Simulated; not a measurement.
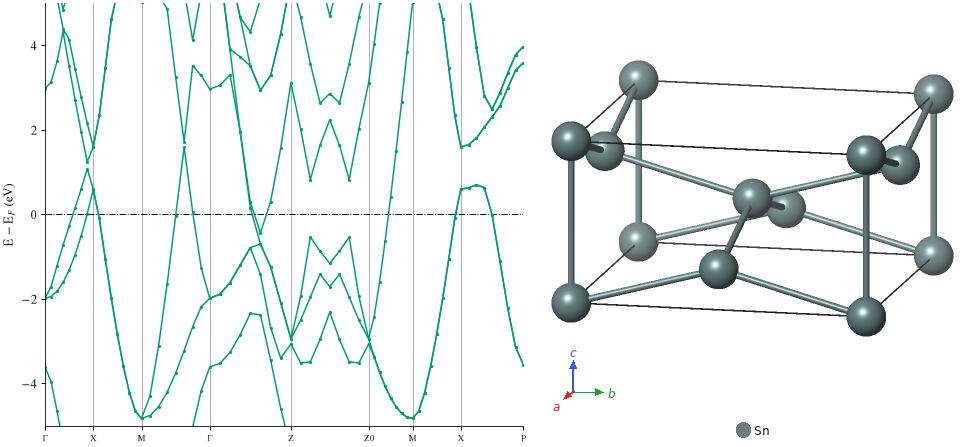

Write a caption that states what the plot shows.

Band structure of Sn, space group I4_1/amd, 2 atoms in the cell, beside the structure. DFT, PBE, all-electron PAW with datasets made for the crystal, scalar-relativistic, no spin polarisation, 15×15×15 k mesh, Fermi-Dirac smearing of 0.05 eV. Energies are counted from the Fermi level. The path runs straight from each named point to the next.

A metal: 4 bands cross the Fermi level along this path. Bands cross the Fermi level on Γ–X, X–M, M–Γ, Γ–Z, Z0–M, M–X and X–P, and not on Z–Z0.

Run time: the run behind this (2 atoms in its input) took 37 s of wall time on one thread (processor not recorded). The program was a development build.
